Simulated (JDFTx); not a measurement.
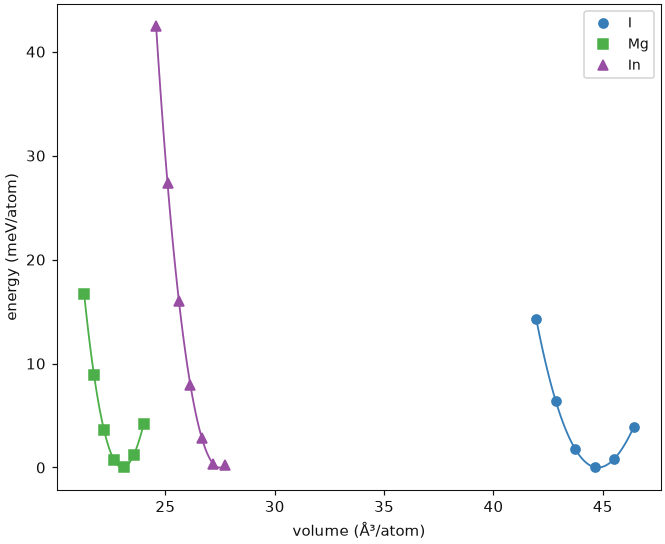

Plotted: energy against volume, with one curve for each element, for I, In and Mg (all in space group I4/mmm (No. 139)).

Calculation (JDFTx 1.7.0 (patched build)): plane-wave DFT, no spin polarisation; energies at scaled volumes of the given cell, shape and fractions fixed, counted from the fit's minimum, third-order Birch-Murnaghan fit. Level: PBE.

| setting | value |
| --- | --- |
| k mesh | 11×11×11 |
| occupations | Fermi–Dirac |
| smearing width | 0.05 eV |
| potentials | PseudoDojo SR PBE 0.5 standard |

Settings that differ: I: density cutoff 3810 eV, wave cutoff 952 eV; Mg: density cutoff 4570 eV, wave cutoff 1140 eV; In: density cutoff 3810 eV, wave cutoff 952 eV.

Tabulate the plotted points.

I:
```
volume (Å³/atom)  energy (meV/atom)
           41.95              14.33
           42.84               6.42
           43.74               1.78
           44.63               0.03
           45.52               0.84
           46.41               3.90
```

Mg:
```
volume (Å³/atom)  energy (meV/atom)
           21.29              16.70
           21.74               8.87
           22.19               3.64
           22.64               0.76
           23.10               0.02
           23.55               1.20
           24.00               4.14
```

In:
```
volume (Å³/atom)  energy (meV/atom)
           24.57              42.45
           25.10              27.34
           25.62              15.98
           26.14               7.94
           26.67               2.84
           27.19               0.36
           27.71               0.20
```

Limits of the calculation: the atomic fractions, and in a volume scan the shape, are frozen while scaling, which makes layered, chain and framework solids too stiff.
